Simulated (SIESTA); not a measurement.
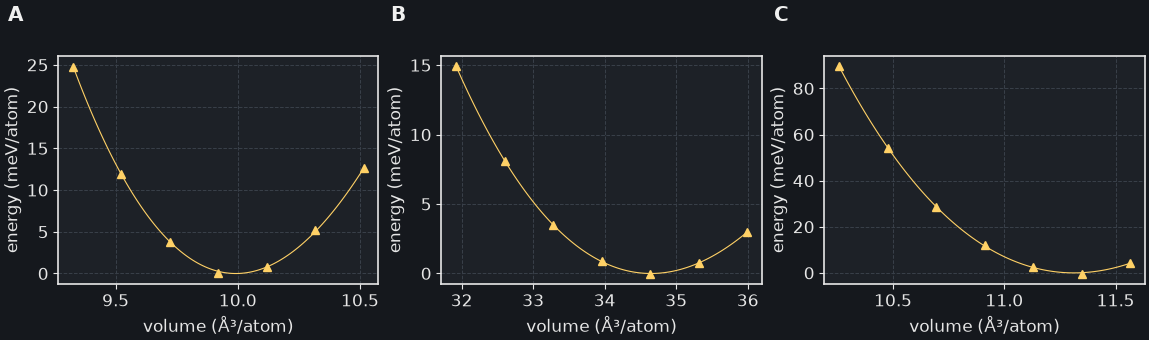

Each panel shows the energy against volume for one of these solids: HfO₂, P4_2/nmc (No. 137); K₂S, Fm-3m (No. 225); MgZnO₂, R-3m (No. 166).

Calculation (SIESTA 5.4.2): DFT in numerical atomic orbitals with pseudopotentials, no spin polarisation; energies at scaled volumes of the given cell, shape and fractions fixed, counted from the fit's minimum, third-order Birch-Murnaghan fit. Level: PBE.

Question: Match the panels to the solids.

Answer: A is MgZnO₂ (energy from 0.11 meV/atom to 24.78 meV/atom, V0 9.992 Å³/atom, B0 160 GPa); B is K₂S (energy from −0.01 meV/atom to 14.92 meV/atom, V0 34.65 Å³/atom, B0 19.5 GPa); C is HfO₂ (energy from −0.28 meV/atom to 89.70 meV/atom, V0 11.31 Å³/atom, B0 247 GPa).

For HfO₂, limits of the calculation: the atomic fractions, and in a volume scan the shape, are frozen while scaling, which makes layered, chain and framework solids too stiff.

For K₂S, limits of the calculation: mulliken charges of long orbitals.

For MgZnO₂, limits of the calculation: mulliken charges of long orbitals; short basis over semicore shells; valence orbitals made in semicore potential; the atomic fractions, and in a volume scan the shape, are frozen while scaling, which makes layered, chain and framework solids too stiff.

Cost: 3 timed runs behind this (PBE equation of state; inputs of 3 to 6 atoms) needed 5.8 to 21 min of wall time each, on one thread of various Arm Neoverse and Intel Xeon processors. The hosts were shared, so the times are rough.
